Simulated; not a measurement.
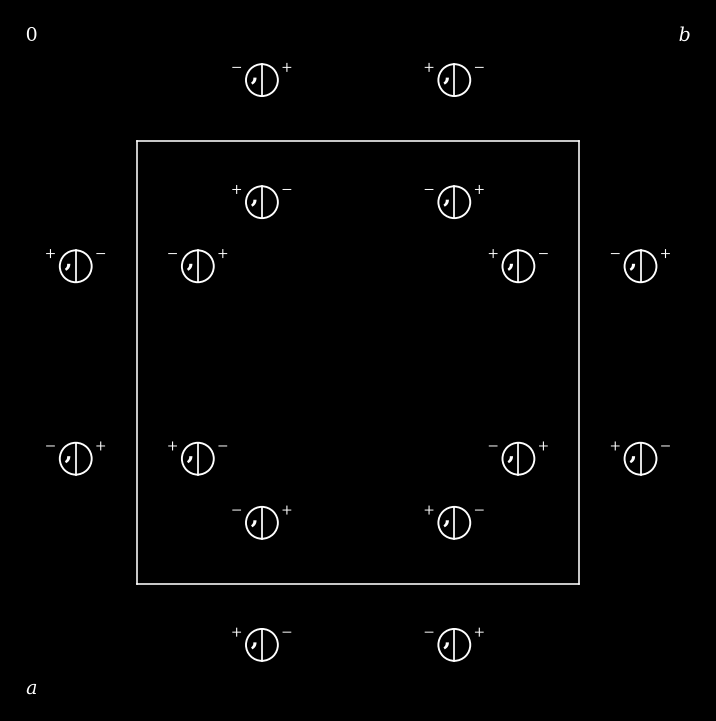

General positions of a space group, projected down c, computed from the operations of a computed or model structure of composition AgSbTe2.

A circle is a general position, a comma marks the mirror image, + and − with a fraction give the height (along the projection axis: ½+ is ½ plus the coordinate, − is its negative), and a split circle stands for two positions above each other.

Which space group is it?

Answer. No. 123, P4/mmm; primitive tetragonal, point group 4/mmm, 16 general positions a cell.

Write the general positions (in any order).

Answer. x, y, z; −x, −y, −z; −y, x, z; y, −x, −z; −x, −y, z; x, y, −z; y, −x, z; −y, x, −z; x, −y, −z; −x, y, z; −y, −x, −z; y, x, z; −x, y, −z; x, −y, z; y, x, −z; −y, −x, z

The calculation behind this (4 atoms in its input) took 2.5 min of wall time on one thread of Arm Neoverse V1. The host was shared, and the program was a development build.
